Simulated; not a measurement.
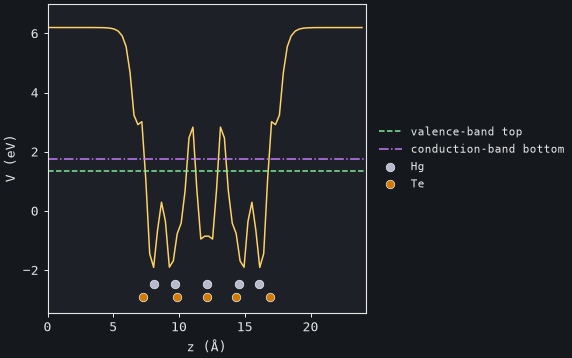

Plane-averaged electrostatic potential energy of an electron across the slab; circles at the bottom mark the heights of the atoms (positions after relaxation).

Structure: a (110) slab cut from HgTe (F-43m), ended by HgTe planes, 10 atoms in the cell; a = 4.60 Å, b = 6.51 Å, c = 24.21 Å, α = 90.00°, β = 90.00°, γ = 90.00°.

DFT PBEsol, scalar-relativistic, plane waves, PAW, no spin polarisation, 8×6×1 k mesh, 420 eV cutoff, Gaussian smearing of 0.1 eV.

What are the ionisation potential and the electron affinity of the slab?

From the vacuum level at the right face the ionisation potential is 4.84 eV and the electron affinity 4.45 eV; the left face gives the same. The slab's gap, their difference before rounding, is 0.38 eV. The two vacuum levels nearly agree, so the slab has next to no dipole along its normal.

How thick are slab and vacuum?

The outermost atoms are 9.6 Å apart, which leaves 14.6 Å of vacuum in a cell 24.2 Å high.

Spin-orbit coupling is left out, which matters for Hg and Te.

The PBEsol relaxation behind this (10 atoms in its input) took 8.3 min of wall time on one thread of Intel Xeon 6975P-C (Granite Rapids), with a peak memory of 1.6 GiB. The host was shared, so the time is rough. The program was a development build.
